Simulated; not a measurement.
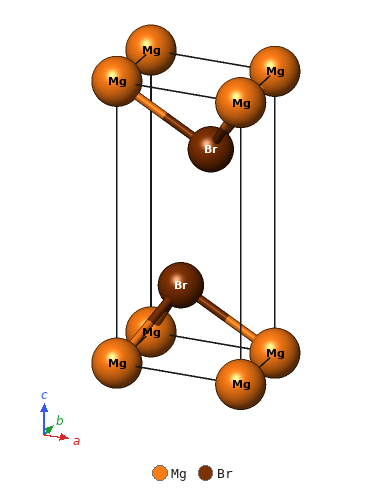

The figure gives a ball-and-stick picture of the atoms, viewed slightly off an axis. One conventional unit cell is outlined, and atoms on its boundary appear in each equivalent place. Cell: a = 3.82 Å, b = 3.82 Å, c = 6.60 Å, α = 90.00°, β = 90.00°, γ = 120.00°.

Origin of the cell: a structure as deposited in the Crystallography Open Database. Earlier steps of the study, as a rule a relaxation of our own, may have changed the cell and positions, so they can lie some per cent off the listed ones. It was run through an electronic-structure code as a DFT input.

**In words:**

This is MgBr2. Space group P-3m1 (No. 164), lattice primitive hexagonal. Type of structure: cadmium iodide (CdI₂, 1T) type. The cell has 3 atoms, namely 1 Mg, 2 Br. Each Mg atom is coordinated by six Br in an octahedral arrangement at about 2.7 Å. About every Br there are three Mg in a trigonal pyramidal arrangement at about 2.7 Å. The contacts within bonding distance build MgBr2 layers parallel to (001).

Level of theory and settings: DFT PBEsol, scalar-relativistic, plane waves, PAW, plane waves up to 420 eV, a 6×6×4 k-point grid, Gaussian smearing of 0.02 eV, no spin polarisation.

**Does it come out as a metal, or with a gap?**

An insulator at this level, with a gap of 4.41 eV, direct.

**How charged are the atoms, by the Bader scheme?**

Mg +1.67 e; Br -0.83 e.

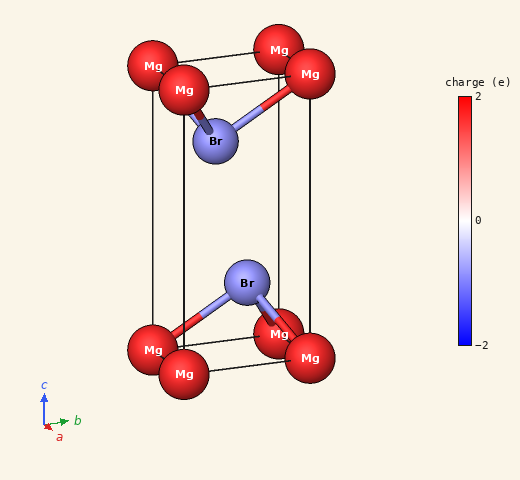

The atoms coloured by those charges. The run's cell of 3 atoms is drawn.

**Are forces and stress small enough to call this relaxed?**

Yes. All forces vanish to within 0.01 eV/Å. The pressure is 0.0 GPa, close to zero.

Timing: the PBEsol single point behind this (3 atoms in its input) needed 28 s of wall time on one thread of Arm Neoverse V1, with a peak memory of 0.35 GiB. Launch command: `dft run input.yaml --threads 1 --pin off --max-ram 2560MiB --backend cpu --events-out ev --progress --plain --runs-dir out`. The host was shared with other jobs. The program was a development build.
